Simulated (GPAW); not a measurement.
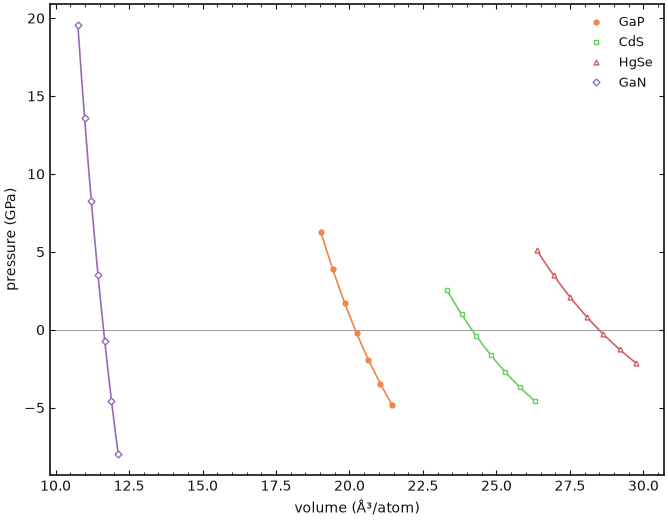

The plot gives the computed pressure against volume, with one curve for each compound, for CdS, GaN, GaP and HgSe (all in space group F-43m (No. 216)).

Method: PAW DFT in plane waves, on a grid or in atomic orbitals, no spin polarisation; energies at scaled volumes of the given cell, shape and fractions fixed, counted from the fit's minimum, third-order Birch-Murnaghan fit (GPAW 26.7.0). Level: PBEsol with D4.

occupations Fermi–Dirac; smearing width 0.05 eV; potentials PAW data sets made by gpaw setup for the functional.

Settings that differ: GaP: wave cutoff 600 eV, k mesh 8×8×8; CdS: wave cutoff 600 eV, k mesh 6×6×6; HgSe: wave cutoff 600 eV, k mesh 6×6×6; GaN: wave cutoff 800 eV, k mesh 10×10×10.

The numbers behind the figure:

GaP:
```csv
volume (Å³/atom),pressure (GPa)
19.03,6.28
19.43,3.88
19.84,1.73
20.24,-0.20
20.65,-1.92
21.05,-3.46
21.45,-4.83
```

CdS:
```csv
volume (Å³/atom),pressure (GPa)
23.32,2.53
23.82,0.99
24.31,-0.39
24.81,-1.62
25.30,-2.72
25.80,-3.69
26.30,-4.56
```

HgSe:
```csv
volume (Å³/atom),pressure (GPa)
26.38,5.09
26.94,3.50
27.51,2.10
28.07,0.84
28.63,-0.27
29.19,-1.26
29.75,-2.14
```

GaN:
```csv
volume (Å³/atom),pressure (GPa)
10.76,19.55
10.99,13.61
11.21,8.29
11.44,3.52
11.67,-0.73
11.90,-4.55
12.13,-7.96
```

Limits of the calculation: spin-orbit coupling left out, heavy elements (HgSe).

Run times: 4 timed runs behind this (PBEsol+D4 equation of state; inputs of 2 atoms) took 53 to 83 s of wall time each, on one thread of Arm Neoverse V2 or Intel Xeon Platinum 8488C (Sapphire Rapids). The hosts were shared with other jobs.
